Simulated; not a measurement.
**Single-point calculation, with input and output: WSe2**

- system: WSe2 (Pm, 6 atoms in the cell)
- method: DFT PBEsol, scalar-relativistic, plane waves, PAW, no spin polarisation

The structure derives from an entry of the Crystallography Open Database. It belongs to a series of runs on one base structure; here: mode 11 (245.6 1/cm) frozen in, largest displacement -0.200 A. Figures and captions count atoms from 1; the log counts them from 0 in places.

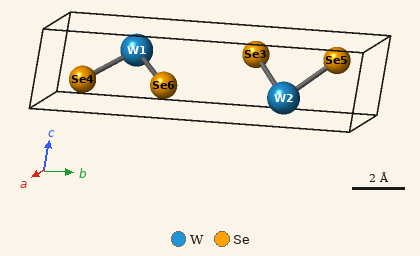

Figure 1. The structure (ball-and-stick view of the cell of the calculation, set on other vectors, seen slightly off an axis; atoms are numbered from 1 in the order of the input). An atom can appear more than once, as a periodic image.

### Summary

| quantity | value |
| --- | --- |
| outcome | converged |
| space group (tolerance 0.01 Å) | Pm (6) |
| electrons treated | 92 |
| free energy | −42212.2196 eV |
| Fermi energy | 13.264 eV |
| gap on the k-point mesh | 0.59 eV |
| pressure | 4.16 GPa |
| largest force (length of the vector) | 6.986 eV/Å |
| hardware | 2 threads of Arm Neoverse V1, 24 GiB of memory available, shared host |
| wall time | 75 s (CPU time 2.5 min) |
| peak memory | 0.87 GiB |

### Notes

Spin–orbit coupling is left out, which matters for W.

### The input
```yaml
crystal:
  lattice:
    - [3.2711504299, 0.0, 0.0]
    - [-1.6355752149, 2.8328993719, 0.0]
    - [0.0, 0.0, 13.2206659015]
  atoms:
    - { symbol: W, position: [0.333337932, 0.6666700331, 0.25] }
    - { symbol: W, position: [0.7251935875, 0.376178013, 0.75] }
    - { symbol: Se, position: [0.2651398891, 0.6167456008, 0.623386149] }
    - { symbol: Se, position: [0.6667310854, 0.3333804911, 0.123386149] }
    - { symbol: Se, position: [0.2651398891, 0.6167456008, 0.876613851] }
    - { symbol: Se, position: [0.6667310854, 0.3333804911, 0.376613851] }
basis:
  ecutwfc: 420
kpoints:
  mp_grid: { grid: [12, 12, 2] }
hamiltonian:
  xc: pbesol
scf:
  occupations: { method: gaussian, width: 0.05 }
output:
  forces: true
  stress: true
  eigenvalues: true
  write_density: true
  write_potential: true
  elf: true
  volumetric_format: npy
```

Command:
```bash
dft run input.yaml --threads 2 --pin off --max-ram 5120MiB --backend cpu --events-out ev --progress --plain --runs-dir out
```

### Output
```
Engine: dft, aarch64-unknown-linux-gnu
Pseudopotentials: kind: paw
Pseudopotential: W, paw, valence charge 14, recommended cutoff 420 eV (normal), W.paw
Pseudopotential: Se, paw, valence charge 16, recommended cutoff 420 eV (normal), Se.paw
Functional definition: PBEsol
  exchange = pbesol_x
  correlation = pbesol_c
Crystal: 6 atoms, lattice volume = 122.514 Å³
Basis set: ecut = 420 eV, 2457 PW (Γ), exchange–correlation on 48×48×180 points (8 copies of the dense FFT grid, shifted against one another)
Bands: 56, of which v1, the nominal top of the filled ones, is band 46 counted from 1 (45 counted from 0)
Symmetry: 2 space group operations
Space group: Pm (ITA 6), of the structure as read, at distance tolerance 5.0e-5 Å
k-points: 148 of 288 (time reversal used)
Non-local potential: W, projectors of the file, l = 0: 3, l = 1: 2, l = 2: 2, l = 3: 1
Non-local potential: Se, projectors of the file, l = 0: 2, l = 1: 2, l = 2: 3, l = 3: 1
PAW form: soft (Blöchl's): semilocal exchange-correlation on the pseudo side does not see the compensation charge
PAW frozen core: W, regenerated for the run's functional, and the local potential with it (the file was generated under x = pbe(κ = 0.804, μ = 0.2195149727645171), c = pbe(β = 0.06672455060314922))
PAW frozen core: Se, regenerated for the run's functional, and the local potential with it (the file was generated under x = pbe(κ = 0.804, μ = 0.2195149727645171), c = pbe(β = 0.06672455060314922))
PAW one-centre angular grid: W, 590 points (default); XC on 64 Gauss nodes
PAW one-centre angular grid: Se, 590 points (default); XC on 64 Gauss nodes
Initial density: superposition of atomic densities (neutral atoms: chi_scale 0, normalization atom), corrected by the library's trained network
Initial wavefunctions: pseudopotential atomic-orbital guess
Functional: x = pbesol(κ = 0.804, μ = 0.12345679012345678), c = pbesol(β = 0.046)
SCF iter   1: F=—  HF=-42212.229435 eV  |F-HF|=—  |Δ(HF+E_count)|=         —  Δρ=6.09e-3  dr2=9.90e-2  ethr=1.77e-3  ⟨swp⟩=6.3  Hψ=29453  notcnv=0  defer=10
preconditioner: auto → Resta (q_TF=auto, 2.601 Å⁻¹)  ε∞=6.0  [insulator: Δε(μ)=0.661 eV  Ē_g=8.996 eV  σ=0.050 eV  W_gap=1.00  n_scr=40 (ndim 8)  ℏωp=20.1 eV  f_vac=0.062  D(μ)=0.00/eV (n_scr^D=0)  ε∞_Penn≈6.0]
SCF iter   2: F=—  HF=-42212.220794 eV  |F-HF|=—  |Δ(HF+E_count)|=   8.64e-3  Δρ=3.43e-3  dr2=1.24e-2  ethr=1.08e-4  ⟨swp⟩=2.0  Hψ=10760  notcnv=0  defer=355
SCF iter   3: F=—  HF=-42212.219978 eV  |F-HF|=—  |Δ(HF+E_count)|=   8.15e-4  Δρ=1.65e-3  dr2=4.71e-3  ethr=1.35e-5  ⟨swp⟩=2.0  Hψ=9733  notcnv=0  defer=355
SCF iter   4: F=—  HF=-42212.219637 eV  |F-HF|=—  |Δ(HF+E_count)|=   3.41e-4  Δρ=2.71e-4  dr2=2.49e-4  ethr=5.11e-6  ⟨swp⟩=2.0  Hψ=9955  notcnv=0  defer=355
SCF iter   5: F=—  HF=-42212.219586 eV  |F-HF|=—  |Δ(HF+E_count)|=   5.16e-5  Δρ=1.33e-4  dr2=5.28e-5  ethr=2.71e-7  ⟨swp⟩=2.0  Hψ=14389  notcnv=0  defer=355
SCF iter   6: F=—  HF=-42212.219566 eV  |F-HF|=—  |Δ(HF+E_count)|=   1.95e-5  Δρ=6.66e-5  dr2=8.60e-6  ethr=5.74e-8  ⟨swp⟩=2.0  Hψ=14496  notcnv=0  defer=372
SCF iter   7: F=—  HF=-42212.219567 eV  |F-HF|=—  |Δ(HF+E_count)|=   7.33e-7  Δρ=3.90e-5  dr2=4.81e-6  ethr=9.35e-9  ⟨swp⟩=2.0  Hψ=14339  notcnv=0  defer=377
SCF iter   8: F=—  HF=-42212.219566 eV  |F-HF|=—  |Δ(HF+E_count)|=   4.92e-7  Δρ=8.90e-6  dr2=1.62e-7  ethr=5.23e-9  ⟨swp⟩=2.0  Hψ=9670  notcnv=0  defer=379
SCF iter   9: F=-42212.219566 eV  HF=-42212.219566 eV  |F-HF|=7.64e-9  |Δ(HF+E_count)|=   6.38e-8  Δρ=2.95e-6  dr2=1.12e-8  ethr=1.09e-10  ⟨swp⟩=13.9  Hψ=55777  notcnv=0
SCF 1 converged in 9 iterations: F = -42212.219566 eV  dr2 = 1.12e-8
  greatest PAW one-centre occupation: 1.000 electrons in one spin orbital (limit 2), on the Se atom at site 4 (counted from 0), in its partial waves of l = 2
```

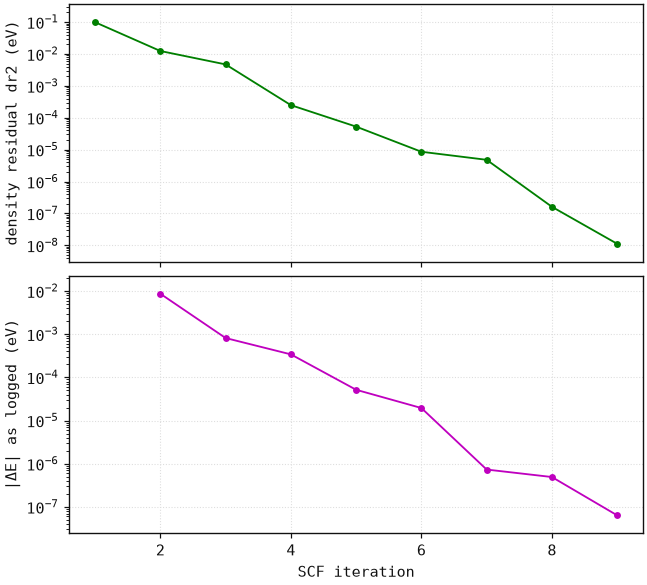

Figure 2. Convergence of the self-consistent field: density residual dr2 and size of the energy change against the SCF iteration. The residual falls at every step.

```
SCF converged after 9 iterations
Free energy (F): -42212.219566 eV
Harris-Foulkes:  -42212.219566 eV  (|F-HF|=7.64e-9)
Internal energy: -42212.219566 eV  (E = F + TS)
E sigma→0 (E₀):  -42212.219566 eV
Fermi energy:    13.264157 eV
--- Per-component energies (eV) ---
  E_band       = -1711.182680
  E_kinetic    = 1383.203414
  E_local      = -11800.918474  (includes V_loc(G=0)·N_el)
  E_nonlocal   = -2361.449468
  E_hartree    = 5663.371143
  E_xc         = -947.021500
  E_vxc        = -873.900178  (∫ρ·V_xc dr)
  E_paw        = -24344.644840  (= ΣΔE_a)
  E_vpaw       = 615.142710  (= ΣTr[D̂ρ^β])
  E_aug_tail   = -0.002557  (compensation charges beyond the density's cutoff)
  E_ewald      = -9809.234671
  E_core_change = 4.477386  (= ΣΔE_core)
  E_smearing   = -0.000000  (= −TS)
  E_closure    = -0.000000  (closes the sum)
  Σ components = -42212.219566   (vs F -42212.219566, Δ=0.00e0)
--- Forces (eV/Å), atoms counted from 1 ---
  atom   1  W     -0.00452494    -0.00181038     0.00000000
  atom   2  W     -5.36709314    -4.47243163     0.00000000
  atom   3  Se     2.68473211     2.23960558    -1.76038753
  atom   4  Se     0.00107388    -0.00248613    -0.00776761
  atom   5  Se     2.68473211     2.23960558     1.76038753
  atom   6  Se     0.00107388    -0.00248613     0.00776761
  max |Σ_I F_I| component: 6.11e-6 eV/Å
--- Stress (GPa, compression-positive) ---
        5.360760       2.782831       0.000000
        2.782831      -0.531693       0.000000
        0.000000       0.000000       7.648074
  P = ⅓ Tr σ = 4.1590 GPa (41.590 kbar)
--- Band table (eV; the first three rows and the last of 148) ---
  k-point 0: bands = ["-61.5438", "-61.4275", "-35.2333", "-35.2331", "-35.2302", "-35.2300", "-35.2191", "-35.2190", "-35.2185", "-35.2184", "-35.2024", "-35.2023", "-35.1901", "-35.1899", "-35.1889", "-35.1887", "-35.1782", "-35.1779", "-35.1760", "-35.1752", "-35.1666", "-35.1655", "-25.8695", "-25.8448", "-25.6906", "-25.6898", "-25.6377", "-25.5240", "-2.6797", "-2.4808", "-1.4630", "-1.1254", "5.5373", "6.4797", "8.8870", "9.8416", "9.9962", "9.9964", "10.1128", "10.3382", "11.1566", "11.1589", "11.4745", "11.4927", "12.4134", "12.7739", "13.6625", "14.5388", "15.3790", "15.3797", "15.5555", "15.5670", "15.9765", "16.7025", "17.3628", "18.4435"]
  k-point 1: bands = ["-61.5438", "-61.4275", "-35.2333", "-35.2331", "-35.2302", "-35.2300", "-35.2191", "-35.2190", "-35.2185", "-35.2184", "-35.2024", "-35.2023", "-35.1901", "-35.1899", "-35.1889", "-35.1887", "-35.1781", "-35.1779", "-35.1760", "-35.1752", "-35.1666", "-35.1655", "-25.8695", "-25.8448", "-25.6906", "-25.6898", "-25.6377", "-25.5241", "-2.5952", "-2.5882", "-1.2848", "-1.2843", "5.9191", "5.9570", "9.4788", "9.7948", "9.8757", "9.9961", "9.9962", "10.5448", "10.5497", "11.1572", "11.1591", "12.1169", "12.3244", "12.7765", "13.6619", "14.5558", "15.3786", "15.3843", "15.5554", "15.5634", "15.9701", "16.6850", "17.5179", "18.3530"]
  k-point 2: bands = ["-61.5431", "-61.4268", "-35.2332", "-35.2331", "-35.2302", "-35.2299", "-35.2190", "-35.2187", "-35.2185", "-35.2181", "-35.2023", "-35.2023", "-35.1902", "-35.1899", "-35.1890", "-35.1888", "-35.1780", "-35.1777", "-35.1758", "-35.1751", "-35.1666", "-35.1656", "-25.8663", "-25.8413", "-25.7070", "-25.6945", "-25.6436", "-25.5385", "-2.5755", "-2.3767", "-1.4010", "-1.0711", "5.6699", "6.6107", "8.8261", "9.5808", "9.6746", "9.9551", "10.1016", "10.3775", "10.8273", "10.9754", "11.5192", "11.5388", "12.3096", "12.3370", "13.8503", "14.5135", "15.1555", "15.1737", "15.4135", "15.5633", "15.6186", "16.7739", "17.9374", "18.8850"]
  k-point 147: bands = ["-61.5325", "-61.4163", "-35.2338", "-35.2329", "-35.2268", "-35.2268", "-35.2195", "-35.2183", "-35.2141", "-35.2137", "-35.2041", "-35.2010", "-35.1916", "-35.1910", "-35.1907", "-35.1893", "-35.1759", "-35.1755", "-35.1749", "-35.1735", "-35.1667", "-35.1646", "-25.9407", "-25.8471", "-25.8166", "-25.7918", "-25.7488", "-25.6242", "-0.5298", "-0.5068", "-0.2936", "-0.2745", "5.8471", "5.9348", "6.9500", "7.0285", "7.9026", "8.0818", "9.2639", "9.3304", "10.0676", "10.3572", "10.6065", "11.2839", "11.4803", "12.9696", "14.3506", "14.7488", "14.8620", "15.1922", "15.4279", "16.0281", "16.7842", "16.8122", "16.9623", "17.3571"]
```

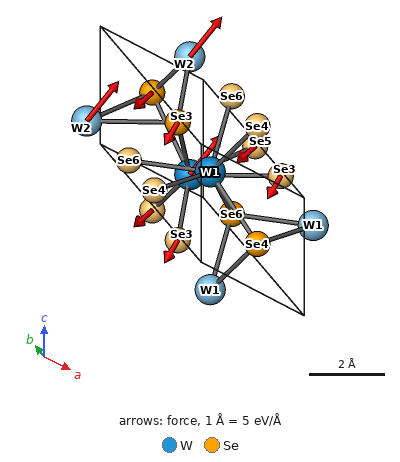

Figure 3. Forces on the atoms as red arrows (ball-and-stick view of the cell of the calculation, set on other vectors, seen slightly off an axis; neighbours outside the cell are drawn fainter; atoms are numbered from 1 in the order of the input); the smallest are left out. The largest act on W2 (6.99 eV/Å); Se3, Se5 (3.91 eV/Å). The geometry is not a stationary point of this energy.

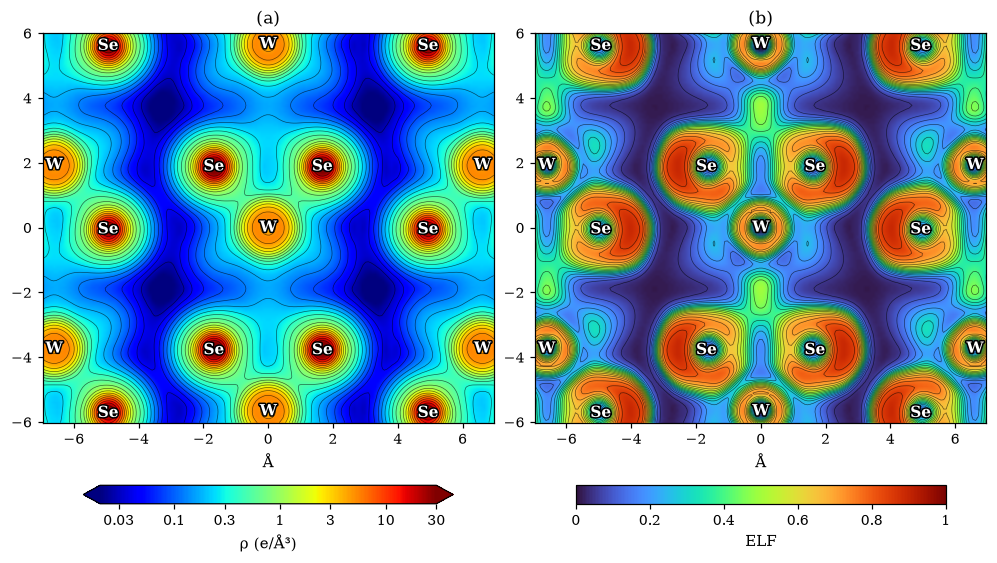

Figure 4. (a) valence charge density (pseudo); (b) electron localisation function on the (101) plane of the conventional cell. Atoms in the plane: W and Se. W–Se (2.52 Å): ρ is about 0.56 e/Å³ halfway; the ELF is about 0.55 at the midpoint. W–Se (2.62 Å): ρ at the midpoint is about 0.46 e/Å³; the ELF is about 0.50 at the midpoint. Away from the nuclei the density in this plane falls to 0.02 e/Å³ at its lowest. The strong features right at W lie inside the PAW spheres (semicore, d or f shells) and say nothing about bonding. In a PAW calculation such maps are meaningful between the atoms, not at the nuclei.

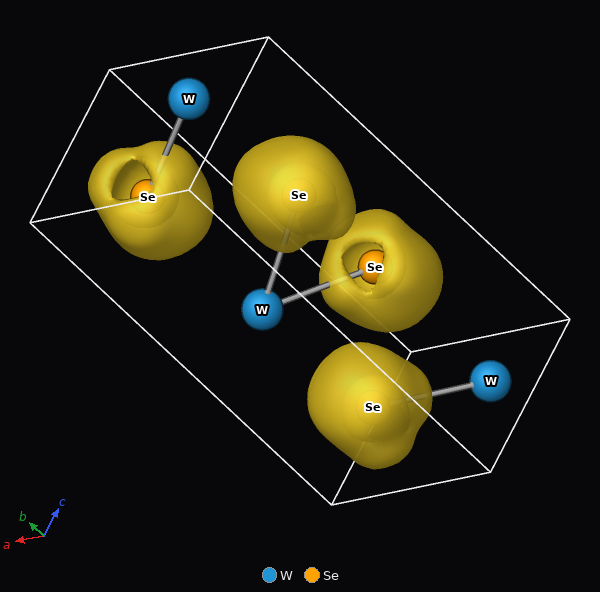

Figure 5. Isosurface of the electron localisation function at 0.7 (yellow), seen at an oblique angle. Only the valence region is drawn (cores and ρ < 0.01 e/Å³ removed). Sticks mark near contacts. The outline is the cell set on symmetry axes. Values along some short contacts: W–Se (2.27 Å): the ELF is about 0.55 at the midpoint. W–Se (2.52 Å): the ELF is about 0.55 at the midpoint.
